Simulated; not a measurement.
# Run report: Ir, geometry relaxation (part 2 of 3)

Continued. System: Ir (slab, 16 atoms in the cell). Method: DFT PBE+D3(BJ), scalar-relativistic, plane waves, PAW, no spin polarisation; cutoff 420 eV, 4×4×1 k-mesh, Gaussian smearing of 0.1 eV. The structure derives from an entry of the Crystallography Open Database. The input holds or restrains some coordinates. It belongs to a series of runs on one base structure; here: clean slab, lower planes held.

Geometry of the input (Å; fractional positions):
```
5.4313  0.0000  0.0000
0.0000  5.4313  0.0000
0.0000  0.0000  21.7608
Ir 0.2500  0.2500  0.3676
Ir 0.2500  0.7500  0.3676
Ir 0.7500  0.2500  0.3676
Ir 0.7500  0.7500  0.3676
Ir 0.5000  0.5000  0.4559
Ir 0.5000  0.0000  0.4559
Ir 0.0000  0.5000  0.4559
Ir 0.0000  0.0000  0.4559
Ir 0.7500  0.7500  0.5441
Ir 0.7500  0.2500  0.5441
Ir 0.2500  0.7500  0.5441
Ir 0.2500  0.2500  0.5441
Ir 0.0000  0.0000  0.6324
Ir 0.0000  0.5000  0.6324
Ir 0.5000  0.0000  0.6324
Ir 0.5000  0.5000  0.6324
```

The program's output, continued
```
SCF iter   1: F=—  HF=-190962.091180 eV  |F-HF|=—  |Δ(HF+E_count)|=         —  Δρ=3.92e-4  dr2=5.87e-3  ethr=2.47e-5  p=0.003 e·Å  D=7.17e-4 V/Å  ΔV_dip=-0.02 eV  dr2_dipole=2.22e-3  V_vac-E_F(+/−)=5.61/5.62 eV  ⟨swp⟩=2.0  Hψ=1487  notcnv=0  defer=43
efield: sawtooth ramp at fractional position 0.9800 (handed on by an earlier solve), width 0.0400; the density the first Hamiltonian is built on has a dipole p = 0.003 e·Å; the dipole correction subtracts the counter field D = 7.17e-4 V/Å, which shifts the + side's vacuum level by -0.02 eV against the − side's; the planar-averaged density in the ramp window peaks in size at 5.6e-6 e/Å³
preconditioner: auto → LDOS  [metal: Δε(μ)=0.031 eV  Ē_g=6.031 eV  σ=0.100 eV  W_gap=0.17  n_scr=132 (ndim 8)  ℏωp=17.6 eV  f_vac=0.572  D(μ)=21.63/eV (n_scr^D=148)  β→1.0]
SCF iter   2: F=—  HF=-190962.091094 eV  |F-HF|=—  |Δ(HF+E_count)|=   8.53e-5  Δρ=2.02e-4  dr2=5.42e-4  ethr=2.16e-6  p=0.002 e·Å  D=5.26e-4 V/Å  ΔV_dip=-0.01 eV  dr2_dipole=1.41e-6  V_vac-E_F(+/−)=5.61/5.62 eV  ⟨swp⟩=2.0  Hψ=1507  notcnv=0  defer=44
SCF iter   3: F=—  HF=-190962.090958 eV  |F-HF|=—  |Δ(HF+E_count)|=   1.36e-4  Δρ=5.03e-5  dr2=4.11e-5  ethr=1.99e-7  p=0.002 e·Å  D=6.36e-4 V/Å  ΔV_dip=-0.01 eV  dr2_dipole=6.03e-6  V_vac-E_F(+/−)=5.60/5.62 eV  ⟨swp⟩=3.0  Hψ=1889  notcnv=0  defer=44
SCF iter   4: F=—  HF=-190962.090260 eV  |F-HF|=—  |Δ(HF+E_count)|=   6.98e-4  Δρ=2.01e-5  dr2=9.84e-6  ethr=1.51e-8  p=0.002 e·Å  D=6.40e-4 V/Å  ΔV_dip=-0.01 eV  dr2_dipole=2.93e-6  V_vac-E_F(+/−)=5.60/5.62 eV  ⟨swp⟩=2.0  Hψ=1435  notcnv=0  defer=44
SCF iter   5: F=—  HF=-190962.090261 eV  |F-HF|=—  |Δ(HF+E_count)|=   8.66e-7  Δρ=5.48e-6  dr2=1.62e-7  ethr=3.62e-9  p=0.002 e·Å  D=6.55e-4 V/Å  ΔV_dip=-0.01 eV  dr2_dipole=3.68e-9  V_vac-E_F(+/−)=5.60/5.62 eV  ⟨swp⟩=1.7  Hψ=1078  notcnv=0  defer=44
SCF iter   6: F=-190962.090262 eV  HF=-190962.090262 eV  |F-HF|=5.63e-8  |Δ(HF+E_count)|=   5.55e-7  Δρ=1.45e-6  dr2=3.06e-8  ethr=3.68e-11  p=0.002 e·Å  D=6.67e-4 V/Å  ΔV_dip=-0.01 eV  dr2_dipole=1.10e-9  V_vac-E_F(+/−)=5.60/5.62 eV  ⟨swp⟩=18.0  Hψ=8458  notcnv=0
SCF 4 converged in 6 iterations: F = -190962.090262 eV  dr2 = 3.06e-8
relax step   4: F+E_penalty+E_count = -190962.09026196 eV  Δ(F+E_penalty+E_count) = -1.629e-3 eV  max|allowed force component| = 4.213e-3 eV/Å  Δτ_max = 0.0043 Å  (6 SCF iters, accepted)
```

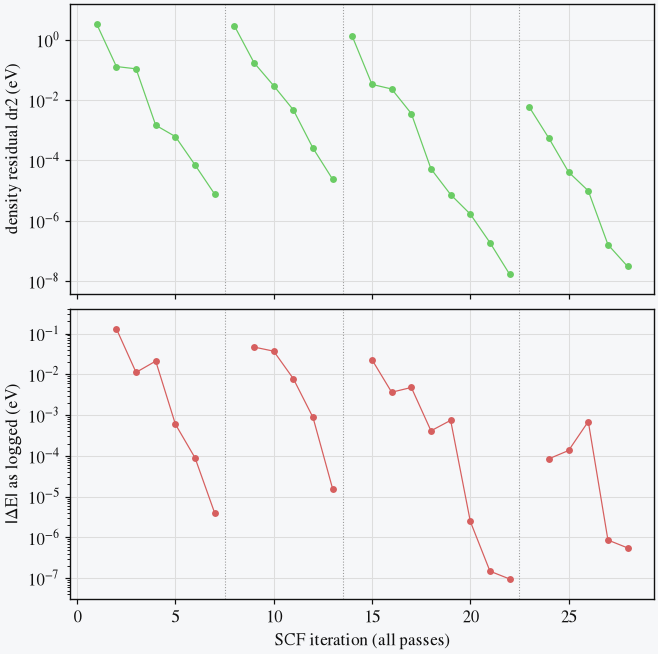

**Figure 1.** Convergence of the self-consistent field: density residual dr2 and size of the energy change against the SCF iteration. The dotted lines part the SCF passes of the relaxation: geometry steps, rejected trials and re-solves on a re-selected basis. The passes take 7, 6, 9 and 6 iterations.

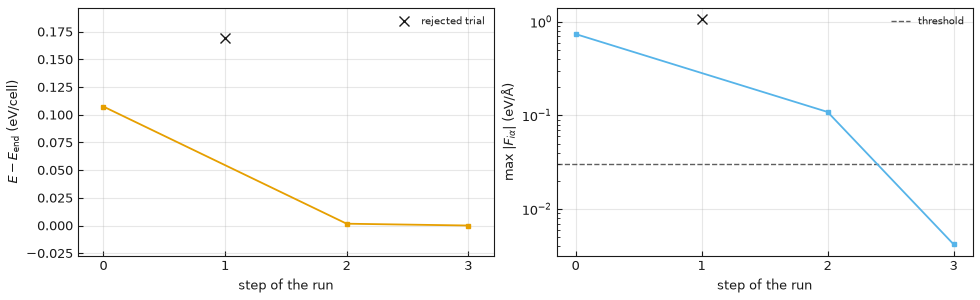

**Figure 2.** Progress of the restrained relaxation, step by step (the first geometry is step 0 here and step 1 in the log).

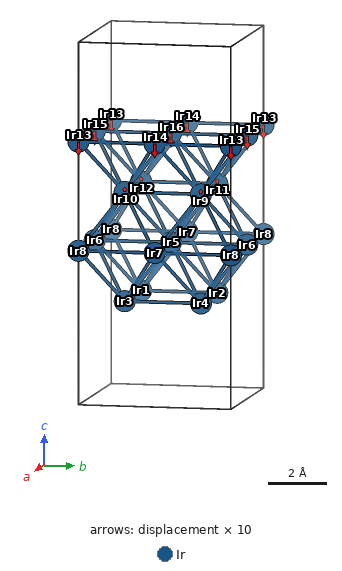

**Figure 3.** The starting structure with the displacements as red arrows, magnified 10 times (ball-and-stick view of the cell of the calculation, with the vacuum cut short, seen slightly off an axis). After 3 geometry steps the energy has fallen by 0.107 eV per cell of the calculation. Largest force component left free by the constraints: 0.74 eV/Å at the start, 0.0042 eV/Å at the end. The line search rejected the trial step at point 1 (counted from 0) and went back. The largest moves, 0.052 Å, are those of Ir13, Ir14, Ir15 and Ir16. The cell stays as it was. Distances before and after: Ir10–Ir13 2.716 → 2.665 Å, Ir5–Ir10 2.716 → 2.730 Å. (Atoms are counted from 1 in the order of the input.)

```
WARN: The input density's exchange-correlation potential varies sharply where the density is thin. Do not read a vacuum level from v_tot or v_xc, or from such a field of the output density. On a cell that repeats whose density bears no net charge and no dipole along the vacuum's axis use v_es (v_loc + v_h of the components); under efield.dipole_correction with no amplitude use v_es + v_field, which holds any external_charges[].barrier, or the levels of the report's work_function block, which leave it out; under a non-zero efield.amplitude the vacuum is tilted and has no level; on a cell that repeats and bears such a dipole with no correction it is tilted too, and efield.dipole_correction with no amplitude gives each side of its ramp a level where efield: is served; in a cell that repeats whose density bears a net charge (total_charge, or a fill off its count) it is curved and has none; of a slab under crystal.periodic whose density bears no net charge use v_es, which has a level on each side, short of where the two are joined; of another it falls or rises all the way out and has none; of a slab beside external_charges read slab_vacuum_level instead, which it has where they leave it neutral. The grid or the basis barely resolves most such structure, and the values can differ between equally converged runs; as a rule a tighter scf.convergence.dr2_threshold does not remove it. Where the density itself ripples (under the LDA too) a higher basis.ecutwfc lessens it. The files hold the spikes' plane waves up to the density's cutoff. Files: v_tot and the like, and their columns of v_z.tsv (output.write_potential); v_xc and the like, and their columns of v_comp_z.tsv (output.write_potential_components); where files of the output density stand in their place, no point of their own thin density is over the threshold below, and this is of outcome.potential() and, of a run that writes arrays (npy), the arrays of these names. Measured: with its Gaussian average of σ = 0.25 Å subtracted twice, the exchange-correlation potential is over 0.1 eV at 28 of the grid points where the equally averaged density (valence and model cores) is under 1e-3 e/Å³, and 0.119 eV at the most among them, at an averaged density of 1.0e-7 e/Å³. See output.write_potential in the manual, Limitations
SCF converged after 6 iterations
Free energy (F): -190962.090262 eV
Harris-Foulkes:  -190962.090262 eV  (|F-HF|=5.63e-8)
Internal energy: -190961.982197 eV  (E = F + TS)
E sigma→0 (E₀):  -190962.036230 eV
Entropy (-TS):   -0.108064 eV (-6.754 meV/atom)
Fermi energy:    5.425103 eV
Dipole field:    D = 0.000642 V/Å  (p = 0.002276 e·Å, saw-weighted, corrected)
Work function:   Φ+ = 5.6031 eV   Φ− = 5.6171 eV
Levels:          The Fermi level and band energies are counted from a zero that moves with the ramp; work functions are not
--- Per-component energies (eV) ---
  E_band       = -6729.130159
  E_kinetic    = 9945.652024
  E_local      = -370843.792872  (includes V_loc(G=0)·N_el)
  E_nonlocal   = 1170.314012
  E_hartree    = 180744.449851
  E_xc         = -4270.561305
  E_vxc        = -4778.096425  (∫ρ·V_xc dr)
  E_paw        = -147575.672168  (= ΣΔE_a)
  E_vpaw       = -3712.028698  (= ΣTr[D̂ρ^β])
  E_aug_tail   = 0.000899  (compensation charges beyond the density's cutoff)
  E_efield     = 0.000001  (sawtooth field / dipole correction)
  E_vefield    = 0.001414  (∫n·V_field dr)
  E_ewald      = 139875.795494
  E_disp       = -8.168133  (pairwise vdW)
  E_smearing   = -0.108064  (= −TS)
  E_closure    = -0.000000  (closes the sum)
  Σ components = -190962.090262   (vs F -190962.090262, Δ=0.00e0)
--- Forces (eV/Å), atoms counted from 1 ---
  atom   1  Ir    -0.00000000    -0.00000000     0.72806371
  atom   2  Ir    -0.00000000     0.00000000     0.72806371
  atom   3  Ir    -0.00000000    -0.00000000     0.72806371
  atom   4  Ir    -0.00000000    -0.00000000     0.72806371
  atom   5  Ir    -0.00000000     0.00000000    -0.73146410
  atom   6  Ir    -0.00000000     0.00000000    -0.73146410
  atom   7  Ir    -0.00000000     0.00000000    -0.73146410
  atom   8  Ir    -0.00000000    -0.00000000    -0.73146410
  atom   9  Ir    -0.00000000     0.00000000     0.00421339
  atom  10  Ir    -0.00000000    -0.00000000     0.00421339
  atom  11  Ir    -0.00000000     0.00000000     0.00421339
  atom  12  Ir    -0.00000000     0.00000000     0.00421339
  atom  13  Ir    -0.00000000     0.00000000    -0.00081146
  atom  14  Ir    -0.00000000     0.00000000    -0.00081146
  atom  15  Ir    -0.00000000    -0.00000000    -0.00081146
  atom  16  Ir    -0.00000000    -0.00000000    -0.00081146
  max |Σ_I F_I| component: 6.14e-6 eV/Å
--- Band table (eV; the first three rows and the last of 6) ---
  k-point 0: bands = ["-87.4961", "-87.4697", "-87.4697", "-87.4480", "-87.3715", "-87.3523", "-87.3523", "-87.3307", "-86.6335", "-86.6125", "-86.6125", "-86.5907", "-86.5652", "-86.5438", "-86.5438", "-86.5222", "-44.6686", "-44.6686", "-44.6180", "-44.6180", "-44.5862", "-44.5862", "-44.5479", "-44.3716", "-44.3716", "-44.2975", "-44.2911", "-44.2911", "-44.2228", "-44.2228", "-44.2055", "-44.2055", "-44.1911", "-44.1908", "-44.1313", "-44.1313", "-44.0173", "-44.0173", "-44.0035", "-44.0035",
      "-43.7083", "-43.7083", "-43.7015", "-43.7015", "-43.6474", "-43.6474", "-43.6311", "-43.6311", "-43.3904", "-43.3651", "-43.3651", "-43.3580", "-43.3454", "-43.3454", "-43.3214", "-43.3214", "-43.3209", "-43.2964", "-43.2964", "-43.2798", "-43.2723", "-43.2723", "-43.2448", "-43.2448", "-4.8361", "-2.9167", "-2.0984", "-2.0984", "-2.0320", "-2.0320", "-1.9141", "-1.8404", "-1.7848", "-1.5208", "-1.2945", "-1.2720", "-1.2720", "-0.5755", "-0.5755", "-0.4762",
      "-0.4762", "-0.4648", "-0.3438", "-0.2100", "0.3872", "0.3872", "0.9029", "1.1947", "1.1947", "1.2321", "1.2321", "1.5364", "1.6845", "1.6845", "1.7250", "1.7250", "1.8882", "1.8882", "1.9637", "1.9637", "2.0770", "2.0770", "2.3315", "2.3315", "2.4229", "2.4229", "2.8111", "2.8111", "3.1065", "3.1675", "3.1675", "3.2736", "3.2736", "3.3836", "3.4707", "3.4707", "4.1304", "4.5082", "4.6436", "4.6697",
      "4.7064", "4.7064", "4.7690", "4.7690", "5.2339", "5.2339", "5.2681", "5.3086", "5.3086", "5.3586", "5.3586", "5.5775", "5.5775", "5.5955", "5.9694", "5.9776", "6.2325", "6.2325", "6.2419", "6.2566", "6.2566", "6.4940", "6.6350", "6.6350", "6.8329", "6.8948", "6.8948", "6.9091", "6.9091", "6.9654", "7.1973", "7.6374", "7.7264", "8.1342", "8.1342", "8.2146", "8.2146", "8.9011", "8.9011", "10.4705",
      "10.4705", "10.5262", "10.5262", "10.8401"]
  k-point 1: bands = ["-87.4922", "-87.4736", "-87.4665", "-87.4512", "-87.3687", "-87.3551", "-87.3492", "-87.3338", "-86.6305", "-86.6156", "-86.6093", "-86.5939", "-86.5620", "-86.5470", "-86.5407", "-86.5253", "-44.6553", "-44.6135", "-44.6117", "-44.5715", "-44.5681", "-44.5473", "-44.5346", "-44.4002", "-44.3354", "-44.3047", "-44.3018", "-44.2934", "-44.2763", "-44.2210", "-44.1959", "-44.1954", "-44.1907", "-44.1821", "-44.1610", "-44.1431", "-44.0802", "-44.0624", "-44.0146", "-44.0046",
      "-43.7052", "-43.7010", "-43.6614", "-43.6485", "-43.6432", "-43.6324", "-43.5962", "-43.5768", "-43.4048", "-43.3827", "-43.3816", "-43.3673", "-43.3616", "-43.3588", "-43.3418", "-43.3321", "-43.3249", "-43.3147", "-43.3048", "-43.2988", "-43.2925", "-43.2821", "-43.2683", "-43.2488", "-4.4099", "-2.5756", "-2.3558", "-1.9664", "-1.7059", "-1.6738", "-1.6407", "-1.5446", "-1.5198", "-1.1756", "-1.1290", "-1.1010", "-1.0005", "-0.8537", "-0.5000", "-0.3623",
      "-0.2986", "-0.1592", "-0.0449", "0.0697", "0.3693", "0.4443", "0.7291", "0.7504", "0.7668", "1.0146", "1.3598", "1.4273", "1.5109", "1.5788", "1.7683", "1.7807", "1.8309", "1.9503", "2.0602", "2.0890", "2.1250", "2.1635", "2.1760", "2.2434", "2.3914", "2.4500", "2.4898", "2.5629", "2.5935", "3.2054", "3.2623", "3.3943", "3.4264", "3.5072", "3.5196", "3.7420", "3.9510", "4.1591", "4.1991", "4.2678",
      "4.2782", "4.2964", "4.3606", "4.4387", "4.4606", "4.5303", "4.9022", "5.1195", "5.1823", "5.2246", "5.3527", "5.4068", "5.4129", "5.4158", "5.4448", "5.7104", "5.7797", "5.8296", "6.0345", "6.0837", "6.1144", "6.1239", "6.1365", "6.1380", "6.2491", "6.4303", "6.7613", "6.7640", "6.7897", "6.8967", "7.0660", "8.2341", "8.2409", "8.4741", "8.5388", "9.0895", "9.1919", "9.2220", "9.6749", "10.7832",
      "10.8025", "10.8092", "11.2173", "11.3030"]
```

Timing: a run of the PBE+D3(BJ) relaxation behind this (16 atoms in its input) needed 78 s on 4 threads of Arm Neoverse V2, with a peak memory of 2 GiB. The command was `dft run input.yaml --threads 4 --pin off --max-ram 10240MiB --backend cpu --events-out ev --progress --plain --runs-dir out`. The host was shared, and the program was a development build.
